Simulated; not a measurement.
Si₁₅SbC₁₆ (cell charge +1, with a compensating background) (cell with a defect)

Input

```
crystal:
  lattice:
    - [-4.3797259396, -4.3797259396, 4.3797259396]
    - [4.3797259396, -4.3797259396, -4.3797259396]
    - [4.3797259396, 4.3797259396, 4.3797259396]
  atoms:
    - { symbol: Sb, position: [0.25, 0.75, 0.25] }
    - { symbol: Si, position: [-0.0035717501, 0.75, 0.5043881517] }
    - { symbol: Si, position: [0.5043881517, 0.4964282499, 0.25] }
    - { symbol: Si, position: [0.25, 0.4964282499, 0.5043881517] }
    - { symbol: Si, position: [-0.0043881517, 0.4956118483, 0.7420400983] }
    - { symbol: Si, position: [0.75, 0.75, 0.75] }
    - { symbol: Si, position: [0.5043881517, 0.75, -0.0035717501] }
    - { symbol: Si, position: [-0.0035717501, 0.0043881517, 0.25] }
    - { symbol: Si, position: [0.75, 0.25, 0.25] }
    - { symbol: Si, position: [0.5035717501, 0.2579599017, 0.5035717501] }
    - { symbol: Si, position: [0.25, 0.25, 0.75] }
    - { symbol: Si, position: [-0.0043881517, 0.2420400983, -0.0043881517] }
    - { symbol: Si, position: [0.7420400983, 0.4956118483, -0.0043881517] }
    - { symbol: Si, position: [0.7579599017, 0.0035717501, 0.5035717501] }
    - { symbol: Si, position: [0.5035717501, 0.0035717501, 0.7579599017] }
    - { symbol: Si, position: [0.25, 0.0043881517, -0.0035717501] }
    - { symbol: C, position: [0.25, 0.4768856505, 0.25] }
    - { symbol: C, position: [-0.0010644868, 0.4989355132, 0.4968256358] }
    - { symbol: C, position: [0.5010644868, 0.2478901226, 0.25] }
    - { symbol: C, position: [0.25, 0.2478901226, 0.5010644868] }
    - { symbol: C, position: [0.0031743642, 0.2521098774, 0.7521098774] }
    - { symbol: C, position: [0.7521098774, 0.5031743642, 0.7521098774] }
    - { symbol: C, position: [0.4968256358, 0.4989355132, -0.0010644868] }
    - { symbol: C, position: [0.9768856505, 0.75, 0.25] }
    - { symbol: C, position: [0.7478901226, 0.0010644868, 0.25] }
    - { symbol: C, position: [0.5231143495, 0.0231143495, 0.5231143495] }
    - { symbol: C, position: [0.25, 0.0010644868, 0.7478901226] }
    - { symbol: C, position: [-0.0010644868, -0.0031743642, -0.0010644868] }
    - { symbol: C, position: [0.7521098774, 0.2521098774, 0.0031743642] }
    - { symbol: C, position: [0.7478901226, 0.75, 0.5010644868] }
    - { symbol: C, position: [0.5010644868, 0.75, 0.7478901226] }
    - { symbol: C, position: [0.25, 0.75, -0.0231143495] }
  host:
    lattice:
      - [0.0, 2.1898629698, 2.1898629698]
      - [2.1898629698, 0.0, 2.1898629698]
      - [2.1898629698, 2.1898629698, 0.0]
    atoms:
      - { symbol: Si, position: [0.25, 0.25, 0.25] }
      - { symbol: C, position: [0.0, 0.0, 0.0] }
total_charge: 1
basis:
  ecutwfc: 420
  xc_grid: 2
kpoints:
  mp_grid: { grid: [2, 2, 2], shift: [0.5, 0.5, 0.5] }
hamiltonian:
  xc: pbe
scf:
  occupations: { method: gaussian, width: 0.02 }
output:
  forces: true
  stress: false
  eigenvalues: true
  charged_corrections:
    defect_position: [0.25, 0.75, 0.25]
    epsilon: [[10.3875, 0.0, 0.0], [0.0, 10.3875, 0.0], [0.0, 0.0, 10.3875]]
  write_density: true
  write_potential: true
  elf: true
  volumetric_format: npy
relax:
  adjacent_minimum: "off"
  f_tol: 0.03
  max_steps: 40
```

Command:

```sh
dft run input.yaml --threads 8 --pin off --max-ram 16384MiB --backend cpu --events-out ev --progress --plain --runs-dir out
```

The fields are those of the relaxed geometry.

The calculation used an electronic-structure code, DFT PBE, scalar-relativistic, plane waves, PAW.

Core electrons are frozen (PAW), and the valence fields are smoothed inside the atomic spheres.

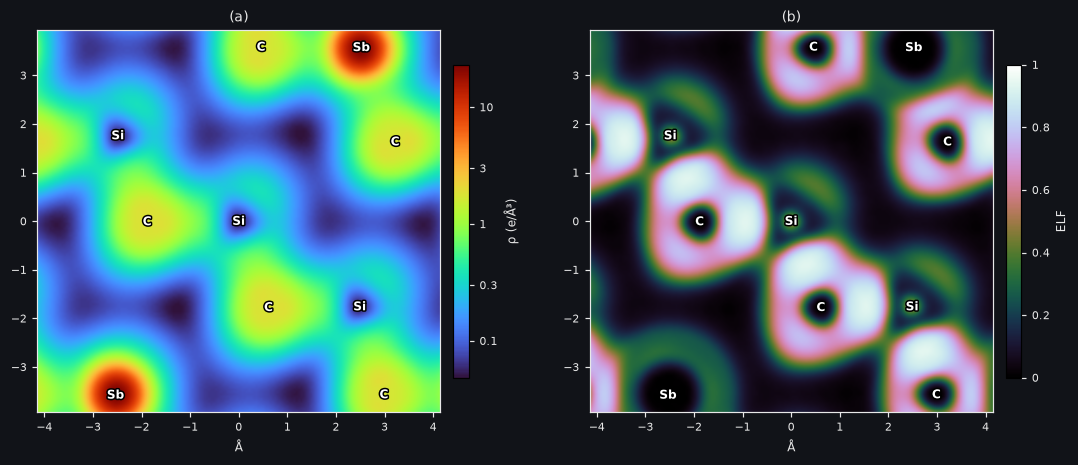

Figure 1. (a) valence pseudo-density; (b) electron localisation function on the (100) plane of the calculation cell.

Question: Describe what can be read from this map.

Answer:
- The section cuts through Sb, Si and C sites.
- Si–C (1.89 Å): the density is about 0.89 e/Å³ at the midpoint; the ELF peaks at about 0.95 between the atoms: a shared electron pair.
- Sb–C (2.07 Å): ρ at the midpoint is about 0.82 e/Å³; the ELF peaks at about 0.80 in the valence shell of C, 0.7 Å from its nucleus, and is about 0.55 at the midpoint.
- Between the atoms the lowest density in this plane is 0.05 e/Å³.

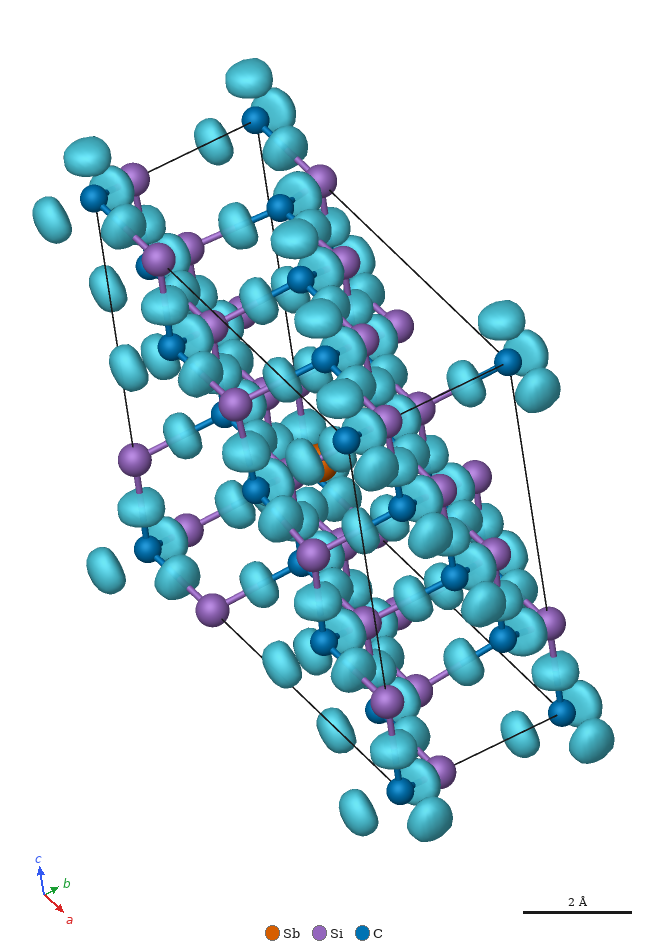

Figure 2. Isosurface of the electron localisation function at 0.85 (cyan), seen slightly off an axis. Only the valence region is drawn (cores and ρ < 0.01 e/Å³ removed). Sticks mark near contacts.

Question: Where are the electrons localised?

Answer: The ELF exceeds this value in 60 regions between bonded C–Si atoms (shared pairs), counted in one cell of 32 atoms. Regions shared between cells count once.


Si–C (1.88 Å): the ELF peaks at about 0.95 between the atoms, as expected for a covalent bond.

Question: Does the calculation give a band gap?

Answer: It is gapped, with a Kohn–Sham gap of 2.6 eV at the computed k-points (the band edges may lie off the mesh, which would make the gap smaller).

Cost: the PBE relaxation behind this (32 atoms in its input) needed 4.4 s on 8 threads of Arm Neoverse V2, with a peak memory of 0.71 GiB. The machine was shared with other jobs. The program was a development build.
